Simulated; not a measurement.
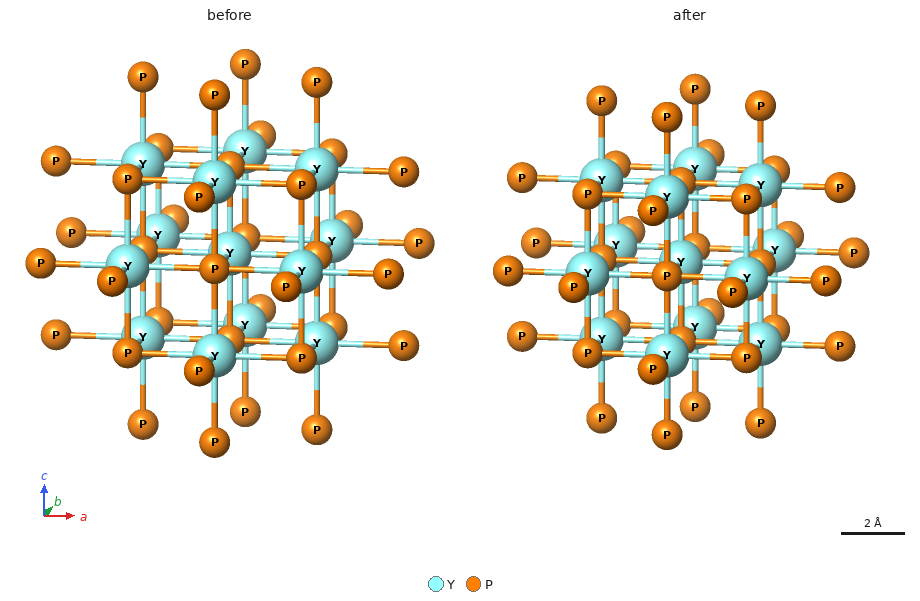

Left: crystalline YP (set up in Fm-3m). Right: the same structure after one change, at the same scale. The picture is a ball-and-stick view of the conventional cell (4 times the calculation's cell), seen slightly off an axis. Lengths and directions refer to the drawn axes.

Theory: DFT r2SCAN, scalar-relativistic, plane waves, PAW. (plane-wave cutoff 500 eV; k-point mesh 14 × 14 × 14; occupations gaussian; smearing width 0.1 eV; no spin polarisation)

The crystal is put under a hydrostatic pressure of 40 GPa. Cell and atoms are relaxed at that pressure.

Question: And its effect?

Answer: Cell: a = b = c 5.684 → 5.193 Å (−8.6 %). Volume −23.7 %. The atoms keep their places relative to the cell (all moves are under 0.005 Å). Near-neighbour distances before and after: P–Y 2.842 → 2.597 Å. The space group stays Fm-3m (No. 225). Energy change: +549 meV per atom. The pressure goes from 0.0 to 40.0 GPa. Both are metals.

Time and hardware: of two of the runs behind this (inputs of 2 atoms), the shorter took 34 s of wall time and the longer 36 s, on one thread (processor not recorded). For example: r2SCAN cell relaxation, 34 s. The program was a development build.
